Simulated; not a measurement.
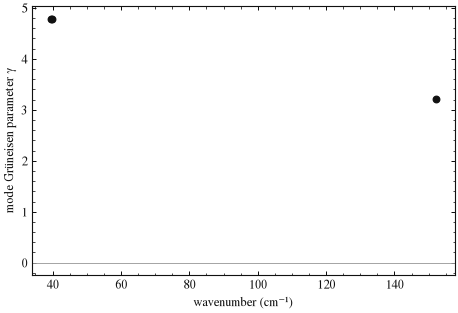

The picture above shows the mode Grüneisen parameters against frequency.

Calculation: mode Grüneisen parameters, minus d ln(frequency) over d ln(volume), from cells at 0.98 and 1.02 times the rest volume with shape and atoms relaxed, modes matched by rank; plane waves with PAW datasets, Γ-centred k mesh. Level: LDA, no spin polarisation.

For which of these solids was it computed?
A. TiCo₃, Pm-3m (No. 221), 10.7 Å³/atom
B. Ta₂C, P-3m1 (No. 164), 13.4 Å³/atom
C. Au, P6_3/mmc (No. 194), 16.6 Å³/atom

Answer. C, Au: modes from 39.5 to 152.1 cm⁻¹. The others give: Ta₂C, modes from 130.3 to 674.0 cm⁻¹; TiCo₃, modes from 205.5 to 297.9 cm⁻¹.

For Au, limits of the calculation: metal sensitive to the k mesh.

For Ta₂C, limits of the calculation: metal sensitive to the k mesh.

For TiCo₃, limits of the calculation: metal sensitive to the k mesh; no spin polarisation, a magnetic state may lie lower.

Cost: 18 timed runs behind this needed 3.7 s to 5.4 min of wall time each (median 97 s), on 1 to 2 threads of Arm Neoverse V1 or Arm Neoverse V2. The hosts were shared, and the program was a development build.
